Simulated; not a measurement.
Geometry relaxation of In16SO23 (part 3 of 3)

Continued. System: In16SO23 (defect cell, 40 atoms in the cell). Method: DFT PBEsol, scalar-relativistic, plane waves, PAW, no spin polarisation; cutoff 420 eV, 2×2×2 k-mesh, Gaussian smearing of 0.02 eV. The structure derives from a Materials Project entry. It belongs to a series of runs on one base structure; here: S_O, charge +0, atoms relaxed at the host's cell.

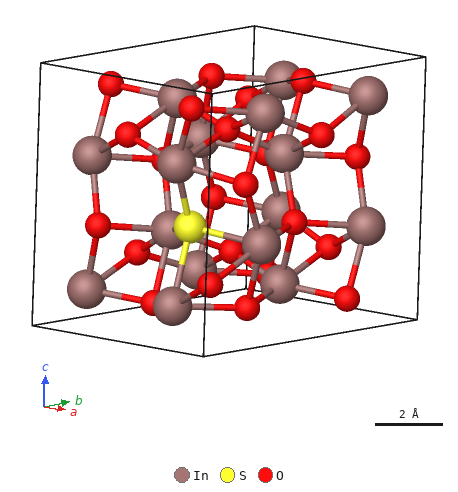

Figure 1. The geometry at step 5 of the log (ball-and-stick view of the cell of the calculation, seen at an oblique angle).

**Output, continued**
```
  k-point 2: bands = ["-8.5640", "-8.4308", "-8.2847", "-8.1888", "-8.0609", "-8.0455", "-7.8857", "-7.8153", "-7.7759", "-7.7477", "-7.7021", "-7.6953", "-7.6651", "-7.6559", "-7.6228", "-7.5927", "-7.5689", "-7.5339", "-7.5114", "-7.4948", "-7.4411", "-7.4057", "-7.3582", "-4.2414", "-3.4344", "-3.4267", "-3.3568", "-3.3445", "-3.3340", "-3.3071", "-3.2940", "-3.2911", "-3.2785", "-3.2599", "-3.2511", "-3.2448", "-3.2344", "-3.2264", "-3.2132", "-3.1989",
      "-3.1931", "-3.1855", "-3.1816", "-3.1731", "-3.1611", "-3.1503", "-3.1443", "-3.1433", "-3.1284", "-3.1219", "-3.1062", "-3.0988", "-3.0835", "-3.0754", "-3.0592", "-3.0494", "-3.0405", "-3.0347", "-3.0328", "-3.0258", "-3.0060", "-2.9966", "-2.9852", "-2.9735", "-2.9643", "-2.9633", "-2.9518", "-2.9427", "-2.9305", "-2.9211", "-2.9070", "-2.8900", "-2.8661", "-2.8546", "-2.8476", "-2.8388", "-2.8355", "-2.8269", "-2.8064", "-2.7941",
      "-2.7814", "-2.7743", "-2.7658", "-2.7551", "-2.7299", "-2.7053", "-2.6837", "-2.6767", "-2.6159", "-2.5796", "-2.5705", "-2.5519", "-2.5411", "-2.4871", "-2.4570", "-2.4247", "-2.2321", "-2.1222", "-2.0509", "-1.9485", "-1.8871", "-1.8431", "-1.8139", "-1.0898", "3.4229", "3.5583", "3.7544", "3.9149", "4.0004", "4.0089", "4.0981", "4.1874", "4.2411", "4.3345", "4.4128", "4.6068", "5.0139", "5.0643", "5.2609", "5.3276",
      "5.5132", "5.6239", "5.7538", "5.7721", "5.8426", "5.9212", "5.9581", "6.1017", "6.1374", "6.3597", "6.4411", "6.6034", "6.6191", "6.7217", "6.7412", "6.7610", "6.8585", "6.9953", "7.0154", "7.0206", "7.0868", "7.0951", "7.1970", "7.2816", "7.5073", "7.5576", "7.6196", "7.7454", "7.8116", "7.8250", "7.8388", "7.9304", "7.9699", "7.9842", "8.0929", "8.2593", "8.2979", "8.3171", "8.3353", "8.3818",
      "8.3839", "8.4712", "8.5014", "8.5525", "8.5722", "8.5801", "8.6735", "8.6973", "8.7068", "8.7416", "8.7819", "8.8196", "8.8706", "9.0079", "9.2667", "9.2824", "11.8170", "13.4457", "13.4953", "13.6510", "14.2287", "14.2828", "14.4642", "14.5886", "14.7422", "14.8416", "14.9448", "15.0210", "15.1515", "15.4075", "15.6376", "15.7496", "16.1613", "16.1777", "16.4184", "16.5117", "16.6717", "16.8548", "16.9967", "17.2966",
      "17.4695", "17.5516", "17.6869", "18.0257", "18.1726", "18.3208", "18.5117", "18.6230", "18.8447", "18.8640", "18.9404", "19.0419", "19.0780", "19.2486", "19.2848", "19.3896"]
--- Relaxed structure (5 steps of the walk, 5 accepted, 0 SCFs on fresh bases) ---
  F+E_penalty+E_count = -102193.69507476 eV   max|allowed force component| = 1.091e-2 eV/Å
  atoms:
    - { symbol: In, position: [0.6437441906971588, 0.6371655122291221, 0.6416833499084785] }
    - { symbol: In, position: [0.14387594082873917, 0.13994798033839573, 0.6449321651814048] }
    - { symbol: In, position: [0.14178178043548992, 0.6536806356284972, 0.13695873494744495] }
    - { symbol: In, position: [0.6398923620647637, 0.1389802852606467, 0.1299098582343988] }
    - { symbol: In, position: [0.8630412650525553, 0.8463193643715029, 0.8582182195645103] }
    - { symbol: In, position: [0.3550678348185952, 0.36005201966160444, 0.8561240591712609] }
    - { symbol: In, position: [0.3583166500915215, 0.862834487770878, 0.3562558093028414] }
    - { symbol: In, position: [0.8700901417656015, 0.36101971473935324, 0.36010763793523654] }
    - { symbol: In, position: [0.32560992201958805, 0.3715775565874412, 0.3503007063139404] }
    - { symbol: In, position: [0.8557952489424601, 0.8612994928298139, 0.3583949504936225] }
    - { symbol: In, position: [0.8641770958162813, 0.362532110039539, 0.8595762543597434] }
    - { symbol: In, position: [0.36083185928045436, 0.853228776184844, 0.8560421719067193] }
    - { symbol: In, position: [0.14042374564025684, 0.13746788996046092, 0.13582290418371892] }
    - { symbol: In, position: [0.6416050495063779, 0.6387005071701862, 0.14420475105754033] }
    - { symbol: In, position: [0.6496992936860597, 0.12842244341255887, 0.6743900779804122] }
    - { symbol: In, position: [0.14395782809328067, 0.646771223815156, 0.6391681407195456] }
    - { symbol: S, position: [0.5899371252251674, 0.2500000000000001, 0.41006287477483294] }
    - { symbol: O, position: [0.10239952441065475, 0.7523361906754912, 0.39555647789952203] }
    - { symbol: O, position: [0.10358950341843687, 0.2500000000000002, 0.8964104965815634] }
    - { symbol: O, position: [0.6044435221004785, 0.747663809324509, 0.8976004755893457] }
    - { symbol: O, position: [0.24057761519461496, 0.40028371840184057, 0.6030591266307507] }
    - { symbol: O, position: [0.7547145161242574, 0.8913977246437079, 0.6069546423618] }
    - { symbol: O, position: [0.7531035220716988, 0.3978499822324556, 0.10054442716831419] }
    - { symbol: O, position: [0.25314943368159304, 0.898722100463128, 0.09885768860674693] }
    - { symbol: O, position: [0.39304535763820037, 0.6086022753562922, 0.24528548387574287] }
    - { symbol: O, position: [0.8994555728316862, 0.10215001776754445, 0.2468964779283015] }
    - { symbol: O, position: [0.9011423113932533, 0.601277899536872, 0.7468505663184072] }
    - { symbol: O, position: [0.3969408733692496, 0.09971628159815954, 0.7594223848053852] }
    - { symbol: O, position: [0.40117734948498557, 0.75, 0.5988226505150147] }
    - { symbol: O, position: [0.9024754953119427, 0.25064902486019625, 0.6073644964397412] }
    - { symbol: O, position: [0.8967817884930077, 0.7500000000000001, 0.10321821150699273] }
    - { symbol: O, position: [0.392635503560259, 0.24935097513980387, 0.09752450468805757] }
    - { symbol: O, position: [0.6046576986706662, 0.39715866057367505, 0.7626702034060013] }
    - { symbol: O, position: [0.10509093438735079, 0.895985276052879, 0.7508011315277263] }
    - { symbol: O, position: [0.09618355465951745, 0.4051583967254726, 0.23321962214488295] }
    - { symbol: O, position: [0.6021012317824121, 0.8943953715825987, 0.24482168547000316] }
    - { symbol: O, position: [0.7551783145299974, 0.6056046284174015, 0.3978987682175883] }
    - { symbol: O, position: [0.23732979659399883, 0.102841339426325, 0.39534230132933396] }
    - { symbol: O, position: [0.24919886847227413, 0.6040147239471214, 0.8949090656126496] }
    - { symbol: O, position: [0.7667803778551172, 0.09484160327452745, 0.9038164453404827] }
```

**Trajectory as extended XYZ (Å, eV, eV/Å), 2 of the 5 frames kept, from step=1 to step=5**
```
40
Lattice="-5.5124 -3.1826 4.8457 5.5124 -3.1826 4.8457 0.0000 6.3652 4.8457" Properties=species:S:1:pos:R:3:forces:R:3 step=1 energy=-102191.71876
In    0.0000    0.0000    9.3408    0.0260  -0.0014   0.0957
In    0.0000    3.1826    4.4952    0.0434   0.0532   0.0170
In    2.7562   -1.5913    4.4952    0.0291  -0.0655   0.0440
In   -2.7562   -1.5913    4.4952   -1.4401  -2.5060  -2.8554
In    0.0000    0.0000   12.4648   -0.0713  -0.0075  -0.0440
In    0.0000    3.1826    7.6191    0.0243   0.0642  -0.0170
In    2.7562   -1.5913    7.6191   -0.0142   0.0218  -0.0957
In   -2.7562   -1.5913    7.6191   -1.4502  -2.5001   2.8554
In    0.0000    0.0000    5.1962    5.4575   0.5049  -2.2513
In    0.0000   -3.1826   10.0419   -0.1133   0.0294  -0.0246
In   -2.7562    1.5913   10.0419   -0.0002  -0.0639   0.0687
In    2.7562    1.5913   10.0419    0.0267   0.0103   0.0119
In    0.0000    0.0000    2.0723   -0.0553  -0.0321  -0.0687
In    0.0000   -3.1826    6.9180    0.0821  -0.0834   0.0246
In   -2.7562    1.5913    6.9180   -2.2915   4.9788   2.2513
In    2.7562    1.5913    6.9180   -0.0044   0.0283  -0.0119
S    -1.9408   -0.1789    6.0571   -0.1607  -0.2784   0.0000
O     3.5717   -0.1789    6.0571   -0.0054   0.0011  -0.0090
O     0.8154    4.5950    6.0571    0.0248   0.0430   0.0000
O     0.8154    1.4124   10.9028    0.0036  -0.0041   0.0090
O     0.8154    1.7702    6.0571    0.1515   0.0823  -0.0005
O     0.8154   -1.4124   10.9028   -0.1361   0.1061   0.0218
O    -1.9408   -3.0037    6.0571    0.0389  -0.4195  -0.0153
O     3.5717   -3.0037    6.0571   -0.0031   0.0038   0.0058
O     1.1253   -1.5913    6.0571    0.1599  -0.0648  -0.0218
O    -4.3871   -1.5913    6.0571   -0.3827  -0.1760   0.0153
O    -1.6309    0.0000   10.9028    0.0049  -0.0008  -0.0058
O    -1.6309    3.1826    6.0571   -0.0045   0.1724   0.0005
O     1.9408    0.1789    8.4800   -0.0104  -0.0180   0.0000
O    -3.5717    0.1789    8.4800   -0.2813   0.0783   0.3577
O    -0.8154   -4.5950    8.4800    0.0005   0.0009   0.0000
O    -0.8154   -1.4124    3.6343    0.2084  -0.2045  -0.3577
O    -1.1253    1.5913    8.4800    0.0712   0.0598   0.1524
O     4.3871    1.5913    8.4800    0.0066   0.0050  -0.0064
O     1.6309    0.0000    3.6343    0.0008   0.0942   0.0442
O     1.6309   -3.1826    8.4800   -0.1797   0.0640  -0.1922
O    -0.8154   -1.7702    8.4800    0.1453  -0.1236   0.1922
O    -0.8154    1.4124    3.6343    0.0161   0.0915  -0.1524
O     1.9408    3.0037    8.4800    0.0010   0.0082   0.0064
O    -3.5717    3.0037    8.4800    0.0812   0.0478  -0.0442
40
Lattice="-5.5124 -3.1826 4.8457 5.5124 -3.1826 4.8457 0.0000 6.3652 4.8457" Properties=species:S:1:pos:R:3:forces:R:3 step=5 energy=-102193.69507
In   -0.0363    0.0078    9.3163   -0.0005   0.0044   0.0109
In   -0.0217    3.2018    4.5005    0.0021   0.0001   0.0020
In    2.8218   -1.6599    4.5182    0.0031  -0.0022  -0.0023
In   -2.7612   -1.6519    4.4037    0.0025   0.0058   0.0027
In   -0.0922    0.0225   12.4417   -0.0034   0.0016   0.0023
In    0.0275    3.1735    7.6138   -0.0010   0.0019  -0.0020
In    2.7811   -1.6188    7.6436    0.0041   0.0018  -0.0109
In   -2.8062   -1.6260    7.7106    0.0037   0.0051  -0.0027
In    0.2534    0.0109    5.0758    0.0016  -0.0067  -0.0003
In    0.0303   -3.1836   10.0572   -0.0060   0.0003   0.0003
In   -2.7653    1.5673   10.1095    0.0021   0.0057  -0.0006
In    2.7143    1.5850   10.0311   -0.0005   0.0019   0.0008
In   -0.0163   -0.0199    2.0047    0.0039   0.0047   0.0006
In   -0.0160   -3.1568    6.9027    0.0032  -0.0050  -0.0003
In   -2.8735    1.8162    7.0384   -0.0066  -0.0019   0.0003
In    2.7717    1.5519    6.9288    0.0019   0.0005  -0.0008
S    -1.8739   -0.0631    6.0571   -0.0028  -0.0048   0.0000
O     3.5827   -0.2025    6.0585    0.0037  -0.0017   0.0009
O     0.8071    4.5805    6.0571    0.0011   0.0018   0.0000
O     0.7895    1.4102   10.9014   -0.0033   0.0024  -0.0009
O     0.8804    1.7990    6.0277   -0.0044   0.0017   0.0045
O     0.7535   -1.3755   10.9177    0.0003  -0.0005  -0.0015
O    -1.9583   -3.0230    6.0644   -0.0073  -0.0041  -0.0033
O     3.5587   -3.0367    6.0607    0.0021  -0.0003   0.0027
O     1.1882   -1.6266    6.0423   -0.0006   0.0000   0.0015
O    -4.3951   -1.6162    6.0499    0.0001  -0.0084   0.0033
O    -1.6530   -0.0277   10.8993   -0.0013   0.0016  -0.0027
O    -1.6384    3.2532    6.0866    0.0037  -0.0030  -0.0045
O     1.9229    0.1479    8.4800    0.0008   0.0014   0.0000
O    -3.5932    0.1961    8.5308   -0.0008  -0.0029  -0.0015
O    -0.8091   -4.5841    8.4800   -0.0010  -0.0017   0.0000
O    -0.7898   -1.4224    3.5834   -0.0021  -0.0022   0.0015
O    -1.1438    1.6662    8.5502    0.0034   0.0035   0.0031
O     4.3598    1.5930    8.4891    0.0017  -0.0003   0.0035
O     1.7032   -0.1111    3.5595    0.0043  -0.0049  -0.0011
O     1.6113   -3.2044    8.4379    0.0004  -0.0021   0.0027
O    -0.8245   -1.7981    8.5220   -0.0020  -0.0007  -0.0027
O    -0.7414    1.4338    3.5641    0.0013   0.0047  -0.0031
O     1.9559    2.9808    8.4709   -0.0011   0.0013  -0.0035
O    -3.7040    3.0108    8.5548   -0.0064   0.0013   0.0011
```

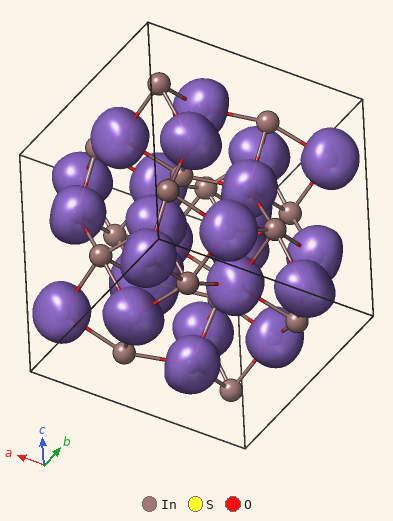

Figure 2. Isosurface of the electron localisation function at 0.6 (purple), seen at an oblique angle. Only the valence region is drawn (cores and ρ < 0.01 e/Å³ removed). Sticks mark near contacts. The outline is the calculation cell. Values along some short contacts: In–O (2.07 Å): the ELF is about 0.20 at the midpoint. In–S (2.34 Å): the ELF is about 0.40 at the midpoint. The fields are those of the smooth PAW valence density.

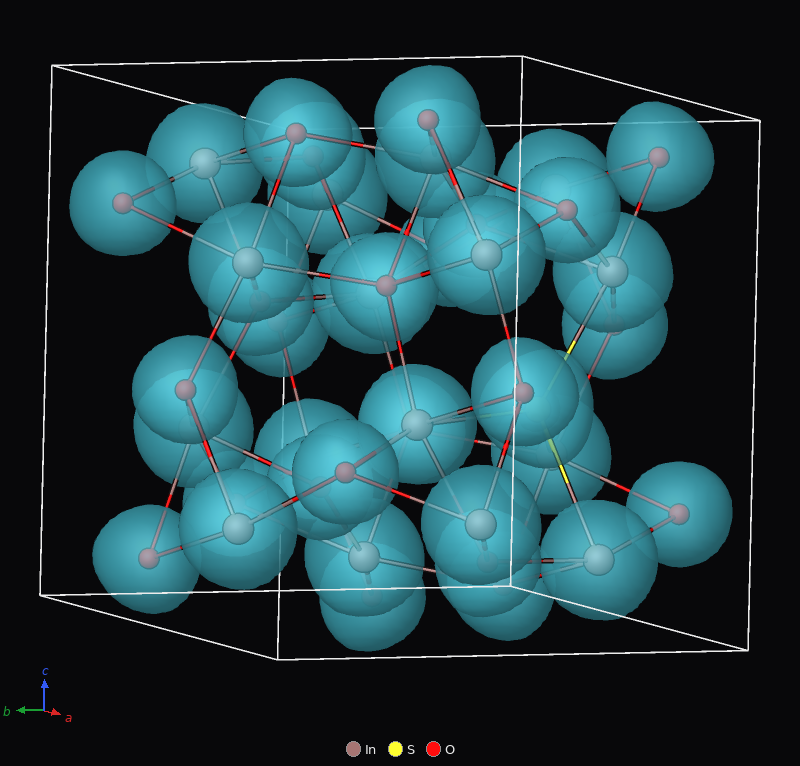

Figure 3. Isosurface of the valence electron density at 0.8 e/Å³ (cyan), seen at an oblique angle. Sticks mark near contacts. The outline is the calculation cell. At this value the density breaks into separate islands; it holds about 70 % of the electrons treated as valence (semicore included). It is pinched off along the In–O (2.07 Å), In–S (2.34 Å), In–O (2.11 Å) and In–O (2.15 Å) contacts. On the grid the lowest density along these lines, outside the cores, is 0.63 e/Å³ (In–O, 2.07 Å), 0.58 e/Å³ (In–S, 2.34 Å), 0.59 e/Å³ (In–O, 2.11 Å) and 0.53 e/Å³ (In–O, 2.15 Å).

**Summary**

```csv
quantity,value
outcome,converged
electrons treated,352
free energy,−102193.6951 eV
Fermi energy,10.454 eV
gap on the k-point mesh,2.34 eV
final volume,510.08 Å³
largest force (length of the vector) at the end,0.012 eV/Å
wall time,43 s (CPU time 5.4 min)
peak memory,1.9 GiB
```

Hardware used: 8 threads of AMD EPYC 7B13 (Zen 3). The machine was shared, and the program was a development build.
